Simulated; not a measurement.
Consider In₇BiP₈ (cell charge +2, with a compensating background) (cell with a defect).

Input file:

```
crystal:
  lattice:
    - [0.0, 0.0, 6.9050500627]
    - [-4.2062756591, 7.2854831521, 0.0]
    - [-4.2062756591, -7.2854831521, 0.0]
  atoms:
    - { symbol: Bi, position: [0.4948679912, 0.8333333333, 0.1666666667] }
    - { symbol: In, position: [0.5062150812, 0.3300211445, 0.160042289] }
    - { symbol: In, position: [0.5062150812, 0.839957711, 0.6699788555] }
    - { symbol: In, position: [0.5062150812, 0.3300211445, 0.6699788555] }
    - { symbol: In, position: [-0.0050888655, 0.1732414402, 0.3366207201] }
    - { symbol: In, position: [-0.0050888655, 0.6633792799, 0.3366207201] }
    - { symbol: In, position: [0.00211718, 0.1666666667, 0.8333333333] }
    - { symbol: In, position: [-0.0050888655, 0.6633792799, 0.8267585598] }
    - { symbol: P, position: [0.8901442405, 0.8333333333, 0.1666666667] }
    - { symbol: P, position: [0.8758588349, 0.3319362724, 0.1638725448] }
    - { symbol: P, position: [0.8758588349, 0.8361274552, 0.6680637276] }
    - { symbol: P, position: [0.8758588349, 0.3319362724, 0.6680637276] }
    - { symbol: P, position: [0.3694787866, 0.1853177195, 0.3426588597] }
    - { symbol: P, position: [0.3694787866, 0.6573411403, 0.3426588597] }
    - { symbol: P, position: [0.3734870768, 0.1666666667, 0.8333333333] }
    - { symbol: P, position: [0.3694787866, 0.6573411403, 0.8146822805] }
  host:
    lattice:
      - [4.2062756591, 0.0, 0.0]
      - [-2.1031378295, 3.6427415761, 0.0]
      - [0.0, 0.0, 6.9050500627]
    atoms:
      - { symbol: In, position: [0.6666666667, 0.3333333333, 0.5001684392] }
      - { symbol: In, position: [0.3333333333, 0.6666666667, 0.0001684392] }
      - { symbol: P, position: [0.6666666667, 0.3333333333, 0.8748325608] }
      - { symbol: P, position: [0.3333333333, 0.6666666667, 0.3748325608] }
total_charge: 2
basis:
  ecutwfc: 420
  xc_grid: 2
kpoints:
  mp_grid: { grid: [4, 4, 4], shift: [0.0, 0.0, 0.0] }
hamiltonian:
  xc: pbe
scf:
  occupations: { method: gaussian, width: 0.01 }
output:
  forces: true
  stress: false
  eigenvalues: true
  charged_corrections:
    defect_position: [0.50016844, 0.83333333, 0.16666667]
    epsilon: [[13.8952, 0.0, 0.0], [0.0, 13.8952, 0.0], [0.0, 0.0, 14.9082]]
  write_density: true
  write_potential: true
  elf: true
  volumetric_format: npy
relax:
  adjacent_minimum: "off"
  f_tol: 0.025
  max_steps: 45
```

Run with:

```sh
dft run input.yaml --threads 4 --pin off --max-ram 8192MiB --backend cpu --events-out ev --progress --plain --runs-dir out
```

The fields are those of the relaxed geometry.

All numbers below come from DFT PBE, scalar-relativistic, plane waves, PAW.

> Predict the valence pseudo-density and electron localisation function between the atoms.

In–P (2.55 Å): ρ at the midpoint is about 0.44 e/Å³; the ELF peaks at about 0.90 in the valence shell of P, 0.8 Å from its nucleus, and is about 0.55 at the midpoint.
Bi–P (2.66 Å): ρ is about 0.44 e/Å³ halfway; the ELF peaks at about 0.85 in the valence shell of P, 0.9 Å from its nucleus, and is about 0.60 at the midpoint.

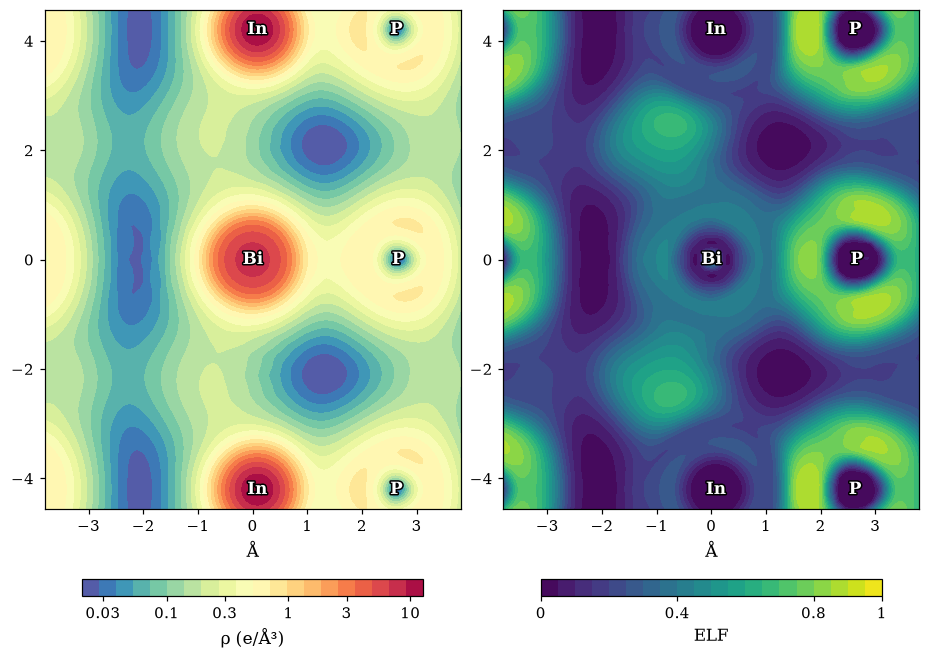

Computed valence pseudo-density and electron localisation function on the (001) plane of the calculation cell, in this order. 

In a PAW calculation such maps are meaningful between the atoms, not at the nuclei.

Time and hardware: a run of the PBE relaxation behind this (16 atoms in its input) took 95 s of wall time on 4 threads of Arm Neoverse V1, with a peak memory of 1.3 GiB. The machine was shared with other jobs. The program was a development build.
